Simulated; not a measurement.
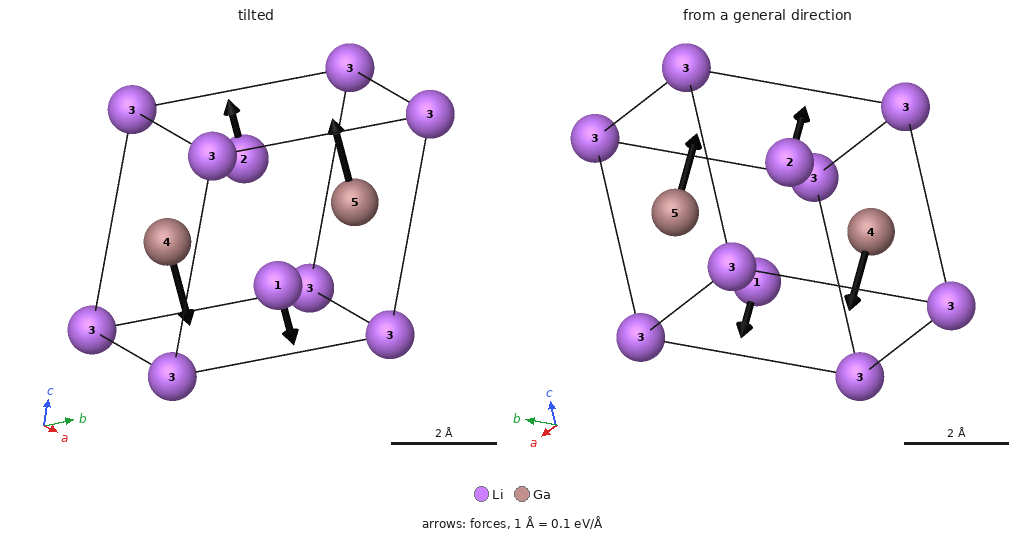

The structure above is drawn in spheres-only style and viewed slightly off an axis and from a general direction. One cell (the run's own, in a reduced setting) is framed, with atoms on its boundary repeated. The arrows are the computed forces on the atoms.

System: Li₃Ga₂. Results below were computed with DFT PBE, scalar-relativistic, plane waves, PAW; the settings were cutoff 420 eV, k-points about 0.14 Å⁻¹ apart, Gaussian smearing of 0.1 eV, no spin polarisation.

**Could this be the end point of a relaxation?**

No. The atoms still feel forces of up to about 0.13 eV/Å, above a usual threshold of 0.01 to 0.03 eV/Å.

**Which atom has the biggest force on it?**

Ga4 and Ga5, about 0.13 eV/Å.

The cell started as a structure as deposited in the Crystallography Open Database. Earlier steps of the study may have refined or changed the cell and positions. It was the input of a calculation with the program.

Cost: the PBE single point behind this (5 atoms in its input) needed 19 s on one thread of Arm Neoverse V2. Launch command: `dft run input.yaml --threads 1 --pin off --max-ram 2560MiB --backend cpu --events-out ev --progress --plain --runs-dir out`. The host was shared with other jobs. The program was a development build.
